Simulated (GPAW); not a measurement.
# CdTe (F-43m) in GPAW: convergence with k mesh

Aim: find how far k mesh must go before the results for CdTe settle, at PBE. This setting moves, with any that are tied to it; all else stays.

Program: GPAW 26.7.0. These are calculated values, not measurements. Logs are shortened: lines on timing, memory, paths and dates and some standing lists are left out, and cuts for length are marked. The log counts tension as positive stress, the text compression.

### Step 1. The structure

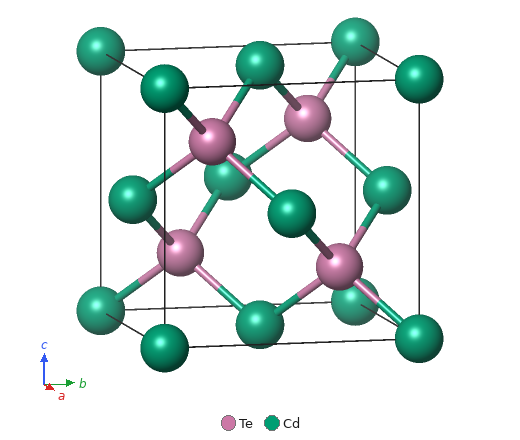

The structure, seen slightly off an axis (tellurium pink, cadmium teal).

### Step 2. With k mesh 2 × 2 × 2

File run.py:

```python
from ase import Atoms
from ase.dft.bandgap import bandgap
from ase.io import write
from ase.units import GPa
from gpaw import GPAW, PW

atoms = Atoms(['Te', 'Cd'],
              cell=[[0.0, 3.205, 3.205],
                    [3.205, 0.0, 3.205],
                    [3.205, 3.205, 0.0]],
              scaled_positions=[[0.75, 0.75, 0.75],
                                [0.0, 0.0, 0.0]],
              pbc=True)

calc = GPAW(mode=PW(600),
            xc='PBE',
            kpts={'size': (2, 2, 2), 'gamma': True},
            occupations={'name': 'fermi-dirac', 'width': 0.05},
            nbands=18,
            convergence={'density': 1e-05, 'energy': 1e-05},
            maxiter=100,
            txt='gpaw.txt')
atoms.calc = calc
energy = atoms.get_potential_energy()
forces = atoms.get_forces()
stress = atoms.get_stress()
calc.write('gs.gpw')
write('result.traj', atoms)
print(f'Energy: {energy:.6f} eV')
print('Forces (eV/A):')
print(forces.round(4))
print('Stress (GPa):', (stress / GPa).round(3))
print('Fermi level:', round(calc.get_fermi_level(), 4), 'eV')
print(f'Gap: {bandgap(calc)[0]:.4f} eV, direct: {bandgap(calc, direct=True)[0]:.4f} eV')
```

Potentials or basis: GPAW PAW data sets (gpaw-data 1.2.1), pw.

Run with:

```bash
OMP_NUM_THREADS=1 python run.py
```

It took 4.8 s on 1 thread of Arm Neoverse V1, shared host; peak memory 0.15 GiB.

Results:

```yaml
Free_energy: -3.6933 eV
Pressure: 7.8 GPa
Band_gap_on_the_k_mesh: 0.76 eV, direct
```

### Step 3. With k mesh 3 × 3 × 3

run.py: that of step 2 with these lines changed.

```diff
@@ -16,3 +16,3 @@
             xc='PBE',
-            kpts={'size': (2, 2, 2), 'gamma': True},
+            kpts={'size': (3, 3, 3), 'gamma': True},
             occupations={'name': 'fermi-dirac', 'width': 0.05},
```

Potentials or basis: GPAW PAW data sets (gpaw-data 1.2.1), pw.

Run with:

```bash
OMP_NUM_THREADS=1 python run.py
```

It took 5.3 s on 1 thread of Arm Neoverse V1, shared host; peak memory 0.15 GiB.

Results:

```
Free energy            : -4.7520 eV
Pressure               : 4.7 GPa
Band gap on the k mesh : 0.84 eV, direct
```

### Step 4. With k mesh 4 × 4 × 4

run.py: that of step 3 with these lines changed.

```diff
@@ -16,3 +16,3 @@
             xc='PBE',
-            kpts={'size': (3, 3, 3), 'gamma': True},
+            kpts={'size': (4, 4, 4), 'gamma': True},
             occupations={'name': 'fermi-dirac', 'width': 0.05},
```

Run with:

```bash
OMP_NUM_THREADS=1 python run.py
```

Wall time 8.4 s (1 thread of Arm Neoverse V1, shared host); peak memory 0.15 GiB.

The run converged. Its results:

* Free energy: -4.9478 eV
* Pressure: 4.1 GPa
* Band gap on the k mesh: 0.86 eV, direct

### Step 5. With k mesh 5 × 5 × 5

run.py: that of step 4 with these lines changed.

```diff
@@ -16,3 +16,3 @@
             xc='PBE',
-            kpts={'size': (4, 4, 4), 'gamma': True},
+            kpts={'size': (5, 5, 5), 'gamma': True},
             occupations={'name': 'fermi-dirac', 'width': 0.05},
```

Run with:

```bash
OMP_NUM_THREADS=1 python run.py
```

Run time: 10 s. Hardware: 1 thread of Arm Neoverse V1, shared host; peak memory 0.15 GiB.

Results (log left out):

```
Free energy            : -4.9944 eV
Pressure               : 3.9 GPa
Band gap on the k mesh : 0.87 eV, direct
```

### Step 6. With k mesh 6 × 6 × 6

run.py: that of step 5 with these lines changed.

```diff
@@ -16,3 +16,3 @@
             xc='PBE',
-            kpts={'size': (5, 5, 5), 'gamma': True},
+            kpts={'size': (6, 6, 6), 'gamma': True},
             occupations={'name': 'fermi-dirac', 'width': 0.05},
```

Potentials or basis: GPAW PAW data sets (gpaw-data 1.2.1), pw.

Run with:

```bash
OMP_NUM_THREADS=1 python run.py
```

Wall time 14 s (1 thread of Arm Neoverse V1, shared host); peak memory 0.16 GiB.

Results (log left out):

```
Free energy            : -5.0074 eV
Pressure               : 3.8 GPa
Band gap on the k mesh : 0.87 eV, direct
```

### Step 7. With k mesh 7 × 7 × 7

run.py: that of step 6 with these lines changed.

```diff
@@ -16,3 +16,3 @@
             xc='PBE',
-            kpts={'size': (6, 6, 6), 'gamma': True},
+            kpts={'size': (7, 7, 7), 'gamma': True},
             occupations={'name': 'fermi-dirac', 'width': 0.05},
```

Run with:

```bash
OMP_NUM_THREADS=1 python run.py
```

Wall time 17 s (1 thread of Arm Neoverse V1, shared host); peak memory 0.17 GiB.

Results (log left out):

* Free energy: -5.0116 eV
* Pressure: 3.8 GPa
* Band gap on the k mesh: 0.87 eV, direct

### Step 8. With k mesh 8 × 8 × 8

run.py: that of step 7 with these lines changed.

```diff
@@ -16,3 +16,3 @@
             xc='PBE',
-            kpts={'size': (7, 7, 7), 'gamma': True},
+            kpts={'size': (8, 8, 8), 'gamma': True},
             occupations={'name': 'fermi-dirac', 'width': 0.05},
```

Run with:

```bash
OMP_NUM_THREADS=1 python run.py
```

Run time: 24 s. Hardware: 1 thread of Arm Neoverse V1, shared host; peak memory 0.18 GiB.

Results (log left out):

```
Free energy            : -5.0130 eV
Pressure               : 3.8 GPa
Band gap on the k mesh : 0.87 eV, direct
```

### Step 9. With k mesh 10 × 10 × 10

run.py: that of step 8 with these lines changed.

```diff
@@ -16,3 +16,3 @@
             xc='PBE',
-            kpts={'size': (8, 8, 8), 'gamma': True},
+            kpts={'size': (10, 10, 10), 'gamma': True},
             occupations={'name': 'fermi-dirac', 'width': 0.05},
```

Potentials or basis: GPAW PAW data sets (gpaw-data 1.2.1), pw.

Run with:

```bash
OMP_NUM_THREADS=1 python run.py
```

gpaw.txt:

```text
__  _  _
 | _ |_)|_||  |
 |__||  | ||/\| - 26.7.0

Input parameters:
  mode=PW(ecut=600.0),
  convergence={'density': 1e-05, 'energy': 1e-05},
  kpts=MonkhorstPack(size=(10, 10, 10), gamma=True),
  maxiter=100,
  nbands=18,
  occupations=Occupations(name='fermi-dirac', width=0.05),
  xc=XC(name='PBE')

Diagonalizing LCAO Hamiltonian
Converting LCAO to pw mode

                      Te

       Cd

Atoms  # Å, Bohr magnetons
|   | symbol |        x |        y |        z |    initial magnetic moments |
|---|--------|----------|----------|----------|-----------------------------|
| 0 |     Te | 4.807500 | 4.807500 | 4.807500 | ( 0.0000,  0.0000,  0.0000) |
| 1 |     Cd | 0.000000 | 0.000000 | 0.000000 | ( 0.0000,  0.0000,  0.0000) |

Unit cell  # Å
| periodic |        x |        y |        z |  lengths |    angles |
|----------|----------|----------|----------|----------|-----------|
|      yes | 0.000000 | 3.205000 | 3.205000 | 4.532554 | 60.000000 |
|      yes | 3.205000 | 0.000000 | 3.205000 | 4.532554 | 60.000000 |
|      yes | 3.205000 | 3.205000 | 0.000000 | 4.532554 | 60.000000 |

Number of symmetries: 24
Symmetry operations  # r_c * U_cc + t_c -> r_c
|    | kind |            matrix            |
|----|------|------------------------------|
|  0 |  E   |  1, 0, 0,  0, 1, 0,  0, 0, 1 |
|  1 |  σ   |  1, 0, 0,  0, 0, 1,  0, 1, 0 |
|  2 |  σ   |  1, 0,-1,  0, 1,-1,  0, 0,-1 |
|  3 |  C3  |  1, 0,-1,  0, 0,-1,  0, 1,-1 |
|  4 |  C3  |  1,-1, 0,  0,-1, 1,  0,-1, 0 |
|  5 |  σ   |  1,-1, 0,  0,-1, 0,  0,-1, 1 |
|  6 |  σ   |  0, 1, 0,  1, 0, 0,  0, 0, 1 |
|  7 |  C3  |  0, 1, 0,  0, 0, 1,  1, 0, 0 |
|  8 |  C2  |  0, 1,-1,  1, 0,-1,  0, 0,-1 |
|  9 |  S4  |  0, 1,-1,  0, 0,-1,  1, 0,-1 |
| 10 |  C3  |  0, 0, 1,  1, 0, 0,  0, 1, 0 |
| 11 |  σ   |  0, 0, 1,  0, 1, 0,  1, 0, 0 |
| 12 |  S4  |  0, 0,-1,  1, 0,-1,  0, 1,-1 |
| 13 |  C3  |  0, 0,-1,  0, 1,-1,  1, 0,-1 |
| 14 |  S4  |  0,-1, 1,  1,-1, 0,  0,-1, 0 |
| 15 |  C2  |  0,-1, 1,  0,-1, 0,  1,-1, 0 |
| 16 |  C3  |  0,-1, 0,  1,-1, 0,  0,-1, 1 |
| 17 |  S4  |  0,-1, 0,  0,-1, 1,  1,-1, 0 |
| 18 |  S4  | -1, 1, 0, -1, 0, 1, -1, 0, 0 |
| 19 |  C3  | -1, 1, 0, -1, 0, 0, -1, 0, 1 |
| 20 |  C3  | -1, 0, 1, -1, 1, 0, -1, 0, 0 |
| 21 |  S4  | -1, 0, 1, -1, 0, 0, -1, 1, 0 |
| 22 |  σ   | -1, 0, 0, -1, 1, 0, -1, 0, 1 |
| 23 |  C2  | -1, 0, 0, -1, 0, 1, -1, 1, 0 |

BZ-sampling:
  Number of BZ points: 1000
  Number of IBZ points: 47

  Monkhorst-Pack size: [10, 10, 10]
  Monkhorst-Pack shift: [0.05, 0.05, 0.05]

K-points  # in reciprocal-cell coordinates
|     |                                coordinates |     weight |
|-----|--------------------------------------------|------------|
|   0 | (  0.00000000,   0.00000000,   0.00000000) | 0.00100000 |
|   1 | (  0.10000000,   0.10000000,   0.00000000) | 0.00600000 |
|   2 | (  0.10000000,   0.10000000,   0.10000000) | 0.00800000 |
|   3 | (  0.20000000,   0.10000000,   0.10000000) | 0.01200000 |
|   4 | (  0.20000000,   0.20000000,   0.00000000) | 0.00600000 |
|   5 | (  0.20000000,   0.20000000,   0.10000000) | 0.02400000 |
|   6 | (  0.20000000,   0.20000000,   0.20000000) | 0.00800000 |
|   7 | (  0.30000000,   0.20000000,   0.10000000) | 0.02400000 |
|   8 | (  0.30000000,   0.20000000,   0.20000000) | 0.02400000 |
|   9 | (  0.30000000,   0.30000000,   0.00000000) | 0.00600000 |
| ... |                                            |            |
|  46 | (  0.50000000,   0.50000000,   0.50000000) | 0.00400000 |

Plane wave coefficients: 2210
Cutoff: 600.0 eV

Spin-components: 1 (collinear spins)
Bands:           18
Projectors:      11
Spin-degeneracy: 2
Datatype:        complex128

Parallelization:
  kpt:    1
  domain: 1
  band:   1

Density:
  Valence electrons: 18.0
  Components: 1
  Grid points: [27 27 27]
  Charge: 0.0  # |e|

Potential:
  Grid points: [27 27 27]

species:
  Te:
    name:    Tellurium
    Z:       52.0
    valence: 6
    core:    46
    charge:  0.0  # [|e|]
    compensation charges:
      type: gauss
      rc: 0.36  # [Å]
      lmax: 2
    cutoffs:
      filter: 2.09  # [Å]
      core: 3.17  # [Å]
    projectors
    | kind |    occ | energy [eV] | rcut [Å] |
    |------|--------|-------------|----------|
    |   5s |  2.000 |     -15.089 |    1.180 |
    |   5p |  4.000 |      -5.955 |    1.196 |
    |    s |        |      12.123 |    1.180 |
    |    p |        |      21.256 |    1.196 |
    |    d |        |       0.000 |    1.238 |

    Using partial waves for Te as LCAO basis

  Cd:
    name:    Cadmium
    Z:       48.0
    valence: 12
    core:    36
    charge:  0.0  # [|e|]
    compensation charges:
      type: gauss
      rc: 0.38  # [Å]
      lmax: 2
    cutoffs:
      filter: 2.12  # [Å]
      core: 2.62  # [Å]
    projectors
    | kind |    occ | energy [eV] | rcut [Å] |
    |------|--------|-------------|----------|
    |   5s |  2.000 |      -5.655 |    1.191 |
    |   5p |  0.000 |      -1.186 |    1.228 |
    |   4d | 10.000 |     -11.739 |    1.164 |
    |    s |        |      21.556 |    1.191 |
    |    p |        |      26.026 |    1.228 |
    |    d |        |      15.473 |    1.164 |

    Using partial waves for Cd as LCAO basis

Reference energy: -336963.801770  # eV

eigensolver:
  PPCG
  Converge bands: occupied
  niter=2

density mixing:
  MSR1-Mixer
  Pratt-step length: 0.05
  Maximum mixing coefficient: 0.75
  Old densities: 10
  SVD Regularization: 0.005
  Good broyden scale: 1.0
  Trust region scale: 1.0
  Backstep threshold: 4.0
  History deletion threshold: 6.0
  Fourier metric: weight=20.0, sigma=0.015

occupation numbers:
  Fermi-Dirac:
    width: 0.0500  # eV

poisson solver:
  ecut: 4800.0  # eV

xc functional:
  name: PBE with 2 nearest neighbor stencil

convergence criteria:
- Maximum integral of absolute [dens]ity change: 1e-05 electrons / valence electron
- Maximum [total energy] change in last 3 cyles: 1e-05 eV / valence electron
- Maximum integral of absolute [eigenst]ate change: 4e-08 eV^2 / valence electron
maximum number of iterations: 100

SCF iterations
|iter     | |      energy | eigst |  dens |
|---------|-|-------------|-------|-------|
|iter:   1| |   -5.225579 | -0.36 |       |
|iter:   2| |   -5.182089 | -2.36 | -1.26 |
|iter:   3| |   -5.015111 | -1.76 | -1.30 |
|iter:   4| |   -5.014113 | -3.30 | -1.78 |
|iter:   5| |   -5.013776 | -3.79 | -2.23 |
|iter:   6| |   -5.013816 | -5.48 | -2.94 |
|iter:   7| |   -5.013820c| -6.69 | -3.55 |
|iter:   8| |   -5.013820c| -7.83c| -4.45 |
|iter:   9| |   -5.013820c| -8.40c| -5.29c|

Converged in 9 steps
Energy contributions relative to reference atoms: (reference = -336963.801770)

Energy contributions:
  Kinetic:          22.159774
  Coulomb:         -20.026684
  Zero:              0.257730
  External:          0.000000
  Xc:               -7.404640
  Entropy:          -0.000001
  Spinorbit:         0.000000
  ----------------------------
  Free energy:      -5.013820
  Extrapolated:     -5.013820

dipole moment: (-16.515614, -16.515614, -16.515614)  # |e|*Ang

Fermi level: 4.568
Eigenvalues  # (at kpt = [0.000, 0.000, 0.000])
| band index |      eig [eV] | occ [0-2] |
|------------|---------------|-----------|
|          0 |        -7.271 |     2.000 |
|          1 |        -4.271 |     2.000 |
|          2 |        -4.271 |     2.000 |
|          3 |        -4.271 |     2.000 |
|          4 |        -3.983 |     2.000 |
|          5 |        -3.983 |     2.000 |
[... 10 lines left out ...]
|         16 |        14.187 |     0.000 |
|         17 |        14.187 |     0.000 |

Gap: 0.872 eV
Transition (v -> c):
  (s=0, k=0, n=8, [0.00, 0.00, 0.00]) -> (s=0, k=0, n=9, [0.00, 0.00, 0.00])
No difference between direct/indirect transitions

Forces  # eV/Ang
|        x |       y |       z |
|----------|---------|---------|
| -0.00000 | 0.00000 | 0.00000 |  # Te   0
|  0.00000 | 0.00000 | 0.00000 |  # Cd   1

Stress tensor  # eV/Ang^3
|         x |         y |         z |
|-----------|-----------|-----------|
| -0.023768 |  0.000000 |  0.000000 |
|  0.000000 | -0.023768 | -0.000000 |
|  0.000000 | -0.000000 | -0.023768 |

# Writing to gs.gpw (mode='')
```

stdout:

```text
Energy: -5.013820 eV
Forces (eV/A):
[[-0.  0.  0.]
 [ 0.  0.  0.]]
Stress (GPa): [-3.808 -3.808 -3.808 -0.     0.     0.   ]
Fermi level: 4.5675 eV
Gap: 0.8720 eV, direct: 0.8720 eV
```

Run time: 40 s. Hardware: 1 thread of Arm Neoverse V1, shared host; peak memory 0.2 GiB.

Results:

* Free energy: -5.0138 eV
* Pressure: 3.8 GPa
* Band gap on the k mesh: 0.87 eV, direct

### Step 10. Summary

```tsv
k mesh	energy less the tightest run, at zero smearing (meV/atom)	pressure (GPa)	gap on the mesh (eV)	SCF cycles	CPU time (s)	peak memory (GiB)
2 × 2 × 2	660.30	7.76	0.758	9	4.8	0.15
3 × 3 × 3	130.93	4.74	0.838	9	5.3	0.15
4 × 4 × 4	33.03	4.06	0.860	9	8.4	0.15
5 × 5 × 5	9.71	3.88	0.868	9	10	0.15
6 × 6 × 6	3.19	3.83	0.870	9	14	0.16
7 × 7 × 7	1.12	3.81	0.871	9	17	0.17
8 × 8 × 8	0.39	3.81	0.872	9	24	0.18
10 × 10 × 10	0.00	3.81	0.872	9	40	0.2
```

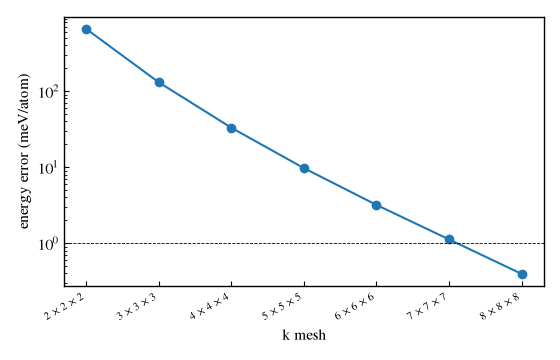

Size of the energy error against the tightest run, which is left out; errors under 0.01 meV/atom are drawn at 0.01, and the dashed line marks 1 meV/atom.

Against the tightest run, the energy stays within 1 meV/atom from 8 × 8 × 8 on; the pressure stays within 0.1 GPa from 5 × 5 × 5 on; the gap on the mesh stays within 0.01 eV from 5 × 5 × 5 on. Meshes of other sizes hit other points, so gaps and Fermi surfaces needn't settle smoothly. The tightest run that finished is the yardstick and may itself not be fully converged.

Caveats: spin-orbit coupling is left out, which moves the levels of the heavy elements.
